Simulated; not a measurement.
Single-point calculation of WS2 (part 2 of 3)

The same run, continued: WS2 (P-6m2, 48 atoms in the cell); DFT PBE+D3(BJ), scalar-relativistic, plane waves, PAW, no spin polarisation; cutoff 420 eV, 2×2×2 k-mesh, Gaussian smearing of 0.01 eV. The structure derives from a Materials Project entry. It belongs to a series of runs on one base structure; here: the perfect crystal in a cell of 48 atoms.

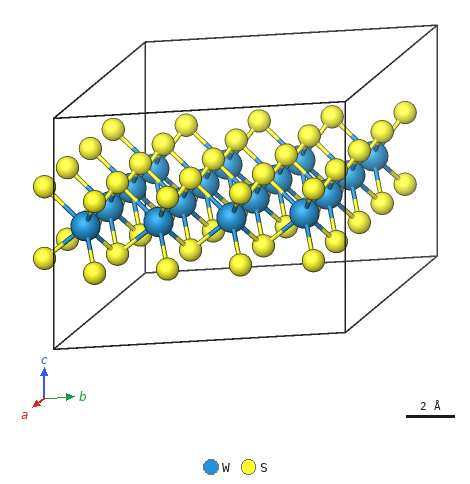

Figure 1. The structure as given in the input (ball-and-stick view of the cell of the calculation, with the vacuum cut short, seen slightly off an axis; bonded neighbours outside the cell are drawn too). An atom can appear more than once, as a periodic image.

### Output, continued
```
  k-point 0: bands = ["-73.5192", "-73.5099", "-73.5099", "-73.5099", "-73.5099", "-73.5099", "-73.5099", "-73.5006", "-73.5006", "-73.5006", "-73.5006", "-73.5006", "-73.5006", "-73.5006", "-73.5006", "-73.5006", "-37.9939", "-37.9939", "-37.9939", "-37.9281", "-37.9281", "-37.9281", "-37.9281", "-37.9281", "-37.9281", "-37.8178", "-37.8178", "-37.8178", "-37.8178", "-37.8178", "-37.8178", "-37.8136", "-37.7891", "-37.7891", "-37.7891", "-37.7891", "-37.7891", "-37.7891", "-37.7803", "-37.7803",
      "-37.7803", "-37.7803", "-37.7803", "-37.7803", "-37.7469", "-37.7469", "-37.7469", "-37.7469", "-37.7469", "-37.7469", "-37.7468", "-37.7468", "-37.7468", "-37.7209", "-37.7209", "-37.7209", "-37.6788", "-37.6788", "-37.6788", "-37.6788", "-37.6788", "-37.6788", "-37.6363", "-37.6363", "-14.4175", "-13.4678", "-13.4678", "-13.4678", "-13.4678", "-13.4678", "-13.4678", "-12.7841", "-12.4320", "-12.4320", "-12.4320", "-12.4320", "-12.4320", "-12.4320", "-12.2615", "-12.2615",
      "-12.2615", "-12.2615", "-12.2615", "-12.2615", "-12.2284", "-12.2284", "-12.2284", "-12.0028", "-12.0028", "-12.0028", "-11.9768", "-11.9768", "-11.9768", "-11.9768", "-11.9768", "-11.9768", "-6.1311", "-6.1311", "-6.1311", "-6.0080", "-5.3334", "-5.3334", "-5.3334", "-5.3334", "-5.3334", "-5.3334", "-5.1091", "-5.1091", "-5.1091", "-5.1091", "-5.1091", "-5.1091", "-4.8936", "-4.8936", "-4.8936", "-4.8936", "-4.8936", "-4.8936", "-4.8020", "-4.8020",
      "-4.8020", "-4.0784", "-4.0784", "-4.0784", "-4.0784", "-4.0784", "-4.0784", "-4.0430", "-4.0430", "-4.0430", "-3.7347", "-3.7347", "-3.7347", "-3.7347", "-3.7347", "-3.7347", "-3.4905", "-3.4905", "-3.4905", "-3.4905", "-3.4905", "-3.4905", "-3.1743", "-3.1743", "-3.1743", "-3.1743", "-3.1743", "-3.1743", "-2.9872", "-2.9872", "-2.9872", "-2.9221", "-2.9221", "-2.9221", "-2.9221", "-2.9221", "-2.9221", "-2.4037", "-2.4037", "-2.2462",
      "-2.2462", "-2.2462", "-2.2462", "-2.2462", "-2.2462", "-1.7809", "-1.7794", "-1.7794", "-1.7794", "-1.5417", "-1.5417", "-1.5417", "-1.5417", "-1.5417", "-1.5417", "-1.5406", "-1.5406", "-1.5406", "-1.5406", "-1.5406", "-1.5406", "-1.2805", "-1.2805", "-1.2805", "-1.2805", "-1.2805", "-1.2805", "-1.1561", "-1.1561", "-0.8021", "-0.8021", "-0.8021", "-0.5364", "-0.5364", "-0.5364", "-0.4925", "-0.4925", "-0.4925", "-0.4925", "-0.4925",
      "-0.4925", "-0.1870", "-0.1870", "-0.1870", "-0.1870", "-0.1870", "-0.1870", "0.2798", "2.6939", "2.6939", "2.6939", "2.6939", "2.6939", "2.6939", "2.8592", "2.8592", "2.8592", "2.8592", "2.8592", "2.8592", "2.9923", "2.9923", "2.9923", "2.9923", "2.9923", "2.9923", "3.3501", "3.3501", "3.3604", "3.3604", "3.3604", "3.4823", "3.4823", "3.6108", "3.6108", "3.6108", "3.6108", "3.6108", "3.6108", "3.7779",
      "3.7779", "3.7779", "3.8079", "3.8079", "3.8079", "3.8079", "3.8079", "3.8079", "3.8224", "3.8224", "3.8224", "3.8224", "3.8224", "3.8224", "4.4594", "4.4594"]
  k-point 1: bands = ["-73.5192", "-73.5099", "-73.5099", "-73.5099", "-73.5099", "-73.5099", "-73.5099", "-73.5006", "-73.5006", "-73.5006", "-73.5006", "-73.5006", "-73.5006", "-73.5006", "-73.5006", "-73.5006", "-37.9939", "-37.9939", "-37.9939", "-37.9281", "-37.9281", "-37.9281", "-37.9281", "-37.9281", "-37.9281", "-37.8178", "-37.8178", "-37.8178", "-37.8178", "-37.8178", "-37.8178", "-37.8136", "-37.7890", "-37.7890", "-37.7890", "-37.7890", "-37.7890", "-37.7890", "-37.7803", "-37.7803",
      "-37.7803", "-37.7803", "-37.7803", "-37.7803", "-37.7469", "-37.7469", "-37.7469", "-37.7469", "-37.7469", "-37.7469", "-37.7468", "-37.7468", "-37.7468", "-37.7209", "-37.7209", "-37.7209", "-37.6788", "-37.6788", "-37.6788", "-37.6788", "-37.6788", "-37.6788", "-37.6363", "-37.6363", "-14.4175", "-13.4678", "-13.4678", "-13.4678", "-13.4678", "-13.4678", "-13.4678", "-12.7841", "-12.4320", "-12.4320", "-12.4320", "-12.4320", "-12.4320", "-12.4320", "-12.2615", "-12.2615",
      "-12.2615", "-12.2615", "-12.2615", "-12.2615", "-12.2284", "-12.2284", "-12.2284", "-12.0028", "-12.0028", "-12.0028", "-11.9768", "-11.9768", "-11.9768", "-11.9768", "-11.9768", "-11.9768", "-6.1311", "-6.1311", "-6.1311", "-6.0080", "-5.3334", "-5.3334", "-5.3334", "-5.3334", "-5.3334", "-5.3334", "-5.1091", "-5.1091", "-5.1091", "-5.1091", "-5.1091", "-5.1091", "-4.8936", "-4.8936", "-4.8936", "-4.8936", "-4.8936", "-4.8936", "-4.8020", "-4.8020",
      "-4.8020", "-4.0784", "-4.0784", "-4.0784", "-4.0784", "-4.0784", "-4.0784", "-4.0430", "-4.0430", "-4.0430", "-3.7347", "-3.7347", "-3.7347", "-3.7347", "-3.7347", "-3.7347", "-3.4905", "-3.4905", "-3.4905", "-3.4905", "-3.4905", "-3.4905", "-3.1743", "-3.1743", "-3.1743", "-3.1743", "-3.1743", "-3.1743", "-2.9872", "-2.9872", "-2.9872", "-2.9221", "-2.9221", "-2.9221", "-2.9221", "-2.9221", "-2.9221", "-2.4037", "-2.4037", "-2.2462",
      "-2.2462", "-2.2462", "-2.2462", "-2.2462", "-2.2462", "-1.7809", "-1.7794", "-1.7794", "-1.7794", "-1.5417", "-1.5417", "-1.5417", "-1.5417", "-1.5417", "-1.5417", "-1.5406", "-1.5406", "-1.5406", "-1.5406", "-1.5406", "-1.5406", "-1.2805", "-1.2805", "-1.2805", "-1.2805", "-1.2805", "-1.2805", "-1.1561", "-1.1561", "-0.8021", "-0.8021", "-0.8021", "-0.5364", "-0.5364", "-0.5364", "-0.4925", "-0.4925", "-0.4925", "-0.4925", "-0.4925",
      "-0.4925", "-0.1870", "-0.1870", "-0.1870", "-0.1870", "-0.1870", "-0.1870", "0.2798", "2.6939", "2.6939", "2.6939", "2.6939", "2.6939", "2.6939", "2.8592", "2.8592", "2.8592", "2.8592", "2.8592", "2.8592", "2.9923", "2.9923", "2.9923", "2.9923", "2.9923", "2.9923", "3.3501", "3.3501", "3.3604", "3.3604", "3.3604", "3.4823", "3.4823", "3.6108", "3.6108", "3.6108", "3.6108", "3.6108", "3.6108", "3.7779",
      "3.7779", "3.7779", "3.8079", "3.8079", "3.8079", "3.8079", "3.8079", "3.8079", "3.8224", "3.8224", "3.8224", "3.8224", "3.8224", "3.8224", "4.4594", "4.4594"]
  k-point 2: bands = ["-73.5165", "-73.5165", "-73.5119", "-73.5119", "-73.5053", "-73.5053", "-73.5053", "-73.5053", "-73.5034", "-73.5034", "-73.5006", "-73.5006", "-73.5006", "-73.5006", "-73.4987", "-73.4987", "-37.9663", "-37.9663", "-37.9663", "-37.9663", "-37.9429", "-37.9429", "-37.9321", "-37.9321", "-37.8881", "-37.8881", "-37.8881", "-37.8881", "-37.8306", "-37.8306", "-37.8039", "-37.8039", "-37.7872", "-37.7872", "-37.7748", "-37.7748", "-37.7636", "-37.7636", "-37.7636", "-37.7636",
      "-37.7567", "-37.7567", "-37.7497", "-37.7497", "-37.7497", "-37.7497", "-37.7468", "-37.7468", "-37.7468", "-37.7468", "-37.7399", "-37.7399", "-37.7189", "-37.7189", "-37.7189", "-37.7189", "-37.7086", "-37.7086", "-37.6901", "-37.6901", "-37.6760", "-37.6760", "-37.6488", "-37.6488", "-14.1575", "-14.1575", "-13.6810", "-13.6810", "-12.9073", "-12.9073", "-12.9073", "-12.9073", "-12.6870", "-12.6870", "-12.6405", "-12.6405", "-12.5094", "-12.5094", "-12.2451", "-12.2451",
      "-12.2451", "-12.2451", "-12.2243", "-12.2243", "-12.2243", "-12.2243", "-12.1391", "-12.1391", "-11.9898", "-11.9898", "-11.9898", "-11.9898", "-11.9599", "-11.9599", "-11.8581", "-11.8581", "-5.7925", "-5.7925", "-5.7925", "-5.7925", "-5.7002", "-5.7002", "-5.6766", "-5.6766", "-5.3070", "-5.3070", "-5.2874", "-5.2874", "-5.1884", "-5.1884", "-5.1635", "-5.1635", "-5.1635", "-5.1635", "-4.8503", "-4.8503", "-4.8503", "-4.8503", "-4.4169", "-4.4169",
      "-4.0925", "-4.0925", "-4.0925", "-4.0925", "-4.0392", "-4.0392", "-4.0378", "-4.0378", "-4.0378", "-4.0378", "-3.9402", "-3.9402", "-3.9402", "-3.9402", "-3.9051", "-3.9051", "-3.8446", "-3.8446", "-3.2415", "-3.2415", "-3.0709", "-3.0709", "-3.0709", "-3.0709", "-3.0514", "-3.0514", "-3.0514", "-3.0514", "-3.0458", "-3.0458", "-3.0332", "-3.0332", "-2.9622", "-2.9622", "-2.7909", "-2.7909", "-2.4718", "-2.4718", "-2.4597", "-2.4597",
      "-2.1508", "-2.1508", "-1.9191", "-1.9191", "-1.9191", "-1.9191", "-1.9111", "-1.9111", "-1.8554", "-1.8554", "-1.8554", "-1.8554", "-1.8194", "-1.8194", "-1.6801", "-1.6801", "-1.6801", "-1.6801", "-1.6584", "-1.6584", "-1.5389", "-1.5389", "-1.2082", "-1.2082", "-1.2082", "-1.2082", "-0.9880", "-0.9880", "-0.9596", "-0.9596", "-0.8531", "-0.8531", "-0.8161", "-0.8161", "-0.5075", "-0.5075", "-0.5075", "-0.5075", "-0.2343", "-0.2343",
      "-0.2256", "-0.2256", "-0.2256", "-0.2256", "0.1441", "0.1441", "0.2308", "0.2308", "2.5474", "2.5474", "2.5530", "2.5530", "2.5530", "2.5530", "2.5961", "2.5961", "2.9435", "2.9435", "3.0766", "3.0766", "3.1203", "3.1203", "3.1250", "3.1250", "3.1250", "3.1250", "3.2112", "3.2112", "3.2145", "3.2145", "3.2169", "3.2169", "3.2706", "3.2706", "3.3659", "3.3659", "3.3659", "3.3659", "3.7210", "3.7210",
      "3.7210", "3.7210", "3.7740", "3.7740", "3.7740", "3.7740", "3.7960", "3.7960", "3.8223", "3.8223", "4.2598", "4.2598", "4.3210", "4.3210", "4.3472", "4.3472"]
  k-point 3: bands = ["-73.5165", "-73.5165", "-73.5119", "-73.5119", "-73.5053", "-73.5053", "-73.5053", "-73.5053", "-73.5034", "-73.5034", "-73.5006", "-73.5006", "-73.5006", "-73.5006", "-73.4987", "-73.4987", "-37.9663", "-37.9663", "-37.9663", "-37.9663", "-37.9429", "-37.9429", "-37.9321", "-37.9321", "-37.8881", "-37.8881", "-37.8881", "-37.8881", "-37.8306", "-37.8306", "-37.8039", "-37.8039", "-37.7872", "-37.7872", "-37.7748", "-37.7748", "-37.7636", "-37.7636", "-37.7636", "-37.7636",
      "-37.7566", "-37.7566", "-37.7497", "-37.7497", "-37.7497", "-37.7497", "-37.7468", "-37.7468", "-37.7468", "-37.7468", "-37.7399", "-37.7399", "-37.7189", "-37.7189", "-37.7189", "-37.7189", "-37.7086", "-37.7086", "-37.6901", "-37.6901", "-37.6760", "-37.6760", "-37.6488", "-37.6488", "-14.1575", "-14.1575", "-13.6810", "-13.6810", "-12.9073", "-12.9073", "-12.9073", "-12.9073", "-12.6870", "-12.6870", "-12.6405", "-12.6405", "-12.5094", "-12.5094", "-12.2451", "-12.2451",
      "-12.2451", "-12.2451", "-12.2243", "-12.2243", "-12.2243", "-12.2243", "-12.1391", "-12.1391", "-11.9898", "-11.9898", "-11.9898", "-11.9898", "-11.9599", "-11.9599", "-11.8581", "-11.8581", "-5.7925", "-5.7925", "-5.7925", "-5.7925", "-5.7002", "-5.7002", "-5.6766", "-5.6766", "-5.3070", "-5.3070", "-5.2874", "-5.2874", "-5.1884", "-5.1884", "-5.1635", "-5.1635", "-5.1635", "-5.1635", "-4.8503", "-4.8503", "-4.8503", "-4.8503", "-4.4169", "-4.4169",
      "-4.0925", "-4.0925", "-4.0925", "-4.0925", "-4.0392", "-4.0392", "-4.0378", "-4.0378", "-4.0378", "-4.0378", "-3.9402", "-3.9402", "-3.9402", "-3.9402", "-3.9051", "-3.9051", "-3.8446", "-3.8446", "-3.2415", "-3.2415", "-3.0709", "-3.0709", "-3.0709", "-3.0709", "-3.0514", "-3.0514", "-3.0514", "-3.0514", "-3.0458", "-3.0458", "-3.0332", "-3.0332", "-2.9622", "-2.9622", "-2.7909", "-2.7909", "-2.4718", "-2.4718", "-2.4597", "-2.4597",
      "-2.1508", "-2.1508", "-1.9191", "-1.9191", "-1.9191", "-1.9191", "-1.9111", "-1.9111", "-1.8554", "-1.8554", "-1.8554", "-1.8554", "-1.8194", "-1.8194", "-1.6801", "-1.6801", "-1.6801", "-1.6801", "-1.6584", "-1.6584", "-1.5389", "-1.5389", "-1.2082", "-1.2082", "-1.2082", "-1.2082", "-0.9880", "-0.9880", "-0.9596", "-0.9596", "-0.8531", "-0.8531", "-0.8161", "-0.8161", "-0.5075", "-0.5075", "-0.5075", "-0.5075", "-0.2343", "-0.2343",
      "-0.2256", "-0.2256", "-0.2256", "-0.2256", "0.1441", "0.1441", "0.2308", "0.2308", "2.5475", "2.5475", "2.5531", "2.5531", "2.5531", "2.5531", "2.5961", "2.5961", "2.9436", "2.9436", "3.0767", "3.0767", "3.1203", "3.1203", "3.1250", "3.1250", "3.1250", "3.1250", "3.2112", "3.2112", "3.2145", "3.2145", "3.2169", "3.2169", "3.2706", "3.2706", "3.3659", "3.3659", "3.3659", "3.3659", "3.7210", "3.7210",
      "3.7210", "3.7210", "3.7740", "3.7740", "3.7740", "3.7740", "3.7960", "3.7960", "3.8223", "3.8223", "4.2598", "4.2598", "4.3210", "4.3210", "4.3472", "4.3472"]
```

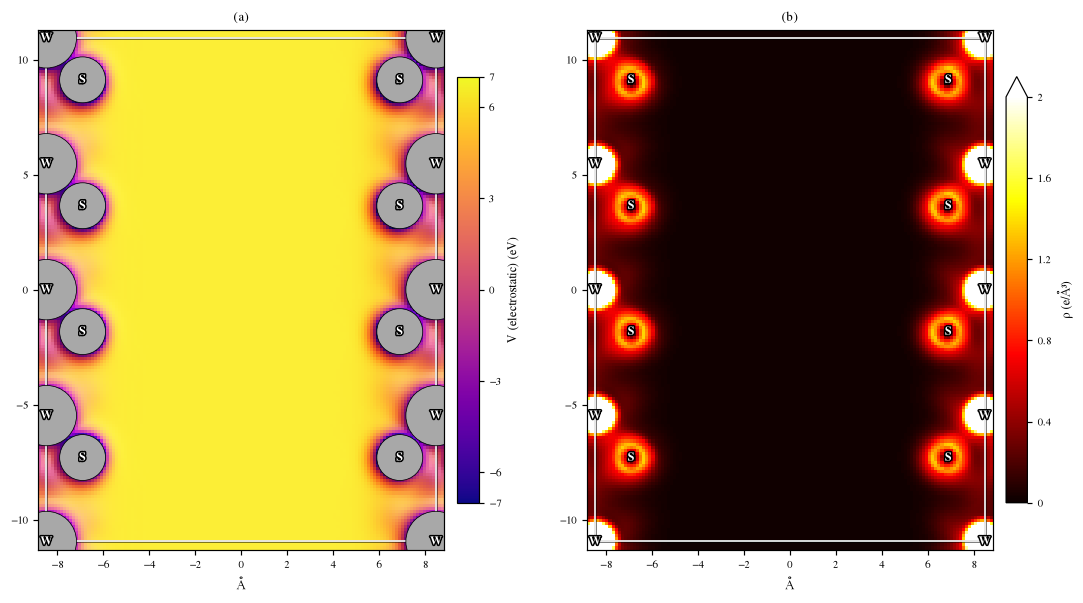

Figure 2. (a) electrostatic potential (local pseudopotential plus Hartree) felt by an electron; (b) valence pseudo-density on the (110) plane of the calculation cell. Grey discs, where drawn, cover atomic cores. The section cuts through W and S sites. W–S (2.41 Å): the density is about 0.63 e/Å³ at the midpoint. The density dies away to nearly zero in the voids. Outside the cores the potential energy rises away from the atoms and is highest about 2.7 Å from the nearest atoms; outside the discs it spans about 13 eV, and its zero is arbitrary. The plotted fields are those of the smooth pseudo-waves, so they aren't physical inside the PAW spheres.

Run time: a run of the PBE+D3(BJ) single point behind this (48 atoms in its input) took 68 s on 4 threads of Arm Neoverse V1, with a peak memory of 8.2 GiB. Command: `dft run input.yaml --threads 4 --pin off --max-ram 10240MiB --backend cpu --events-out ev --progress --plain --runs-dir out`. The host was shared with other jobs. The program was a development build.
